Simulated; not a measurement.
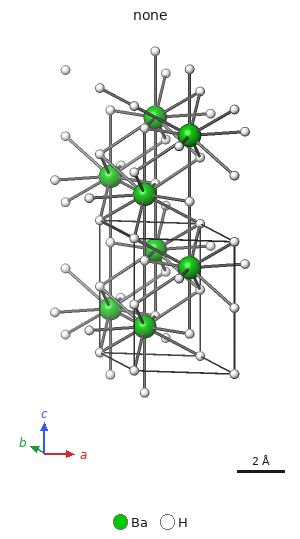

Solid BaH$_{2}$ (set up in P6_3/mmc), relaxed (cell and atoms) with several dispersion corrections. The picture shows the result with none. Style: ball-and-stick. Shown: the cell of the calculation, repeated 1 × 2 × 2 with one cell outlined, slightly off an axis.

Computed with an electronic-structure code: PBEsol, built-in PAW. Settings: plane-wave cutoff 420 eV; k-point mesh 7 × 7 × 5; occupations fermi-dirac; smearing width 0.05 eV; no spin polarisation; cell and atoms relaxed; force threshold 0.01 eV/Å.

| dispersion correction | volume (Å³/atom) | a (Å) | c (Å) |
| --- | --- | --- | --- |
| none | 16.082 | 4.385 | 5.796 |
| D3(BJ) | 15.320 | 4.335 | 5.648 |
| D4 | ? | ? | ? |
| D3(BJ)-ATM | 15.395 | 4.340 | 5.663 |

One row is withheld. What does the calculation give there?

With D4 the volume falls between D3(BJ)-ATM (15.395) and none (16.082). The calculation gives 15.612 Å³/atom (a = 4.350 Å, c = 5.717 Å). In order of volume: D3(BJ) < D3(BJ)-ATM < D4 < none; the spread is 5.0 %.

Whether another phase lies lower wasn't checked.

Run times: 4 timed runs behind this (inputs of 6 atoms) needed 2.8 to 3.6 s of wall time each, on 2 threads of AMD EPYC 9R45 (Zen 5). Of these: PBEsol+D3(BJ) cell relaxation, 2.8 s; PBEsol+D4 cell relaxation, 3.6 s. The times give a sense of scale, and aren't a controlled comparison. The hosts were shared, so the times are rough. The program was a development build.
